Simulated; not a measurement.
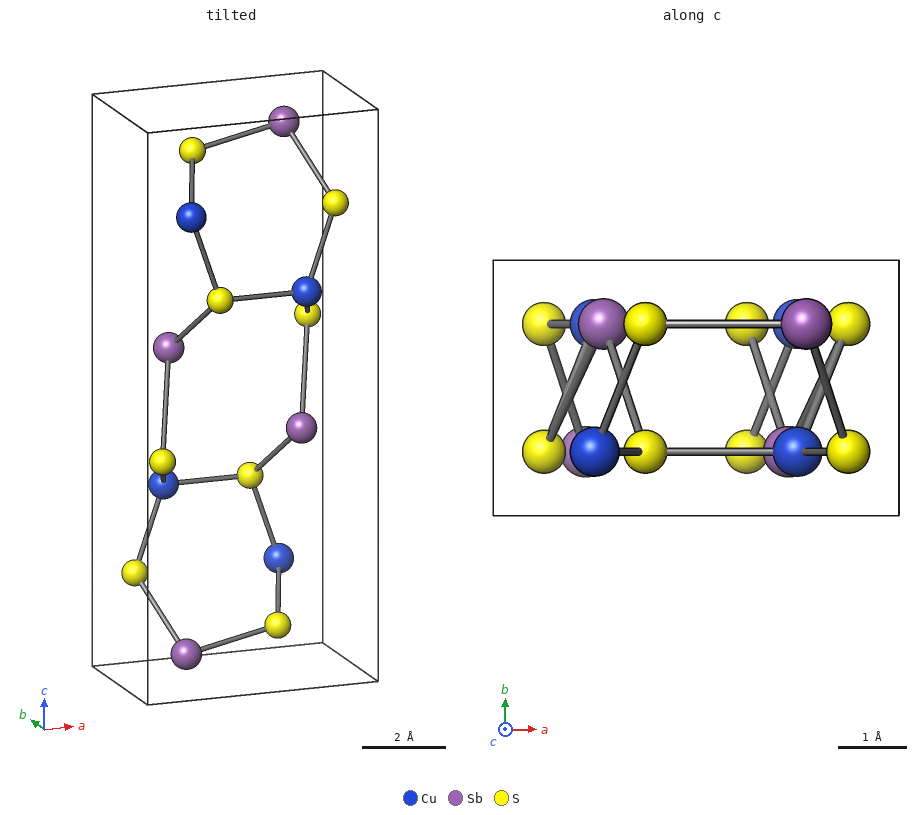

A ball-and-stick rendering, viewed slightly off an axis and along the c axis. The conventional unit cell is drawn as a box. Cell: a = 5.99 Å, b = 3.77 Å, c = 14.42 Å, α = 90.00°, β = 90.00°, γ = 90.00°.

The geometry is that of a structure as deposited in the Crystallography Open Database, scaled to 98.6 % of the listed volume, without relaxation. The program was used for an electronic-structure calculation on it.

What is this?

The structure is one of CuSbS$_{2}$. The lattice is primitive orthorhombic and the space group Pnma (No. 62). In the cell are 4 Cu, 4 Sb, 8 S, which makes 4 formula units. The coordination, counted out to bonding distance, is Cu 4, Sb 5 and S 4 to 5 (mean 4.5).

Run with an electronic-structure code, DFT, PAW plane waves, PBE and these settings: a 420 eV plane-wave basis, 5×7×2 k-mesh, cold smearing of 0.12 eV, no spin polarisation.

Metal or not?

A semiconductor at this level, with a gap of 0.88 eV on the k-mesh.

State the Bader charges by element.

Cu +0.50 e; Sb +1.12 e; S -0.84 to -0.78 e.

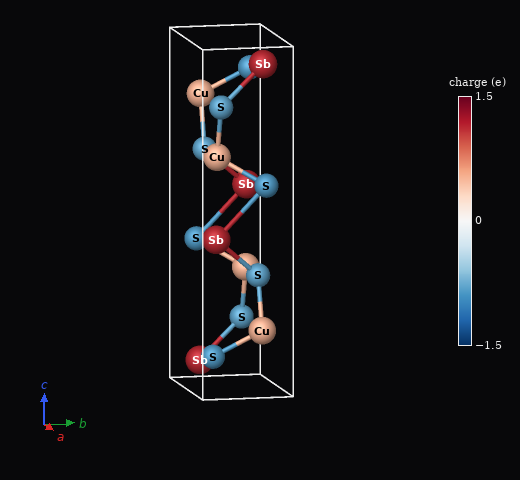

The atoms coloured by those charges. The run's cell of 16 atoms is drawn.

Is this an equilibrium geometry for the method given?

No. The largest force is 0.48 eV/Å, on Sb. The pressure is 3.6 GPa, so the cell would expand.

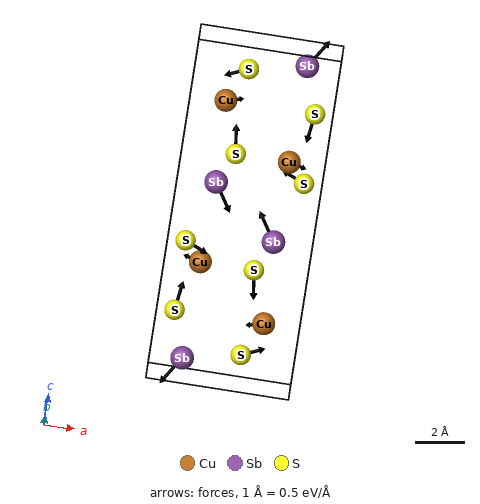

The forces as arrows. The run's cell of 16 atoms is drawn.

The run behind this (16 atoms in its input) took 2.5 min of wall time on one thread (processor not recorded). The program was a development build.
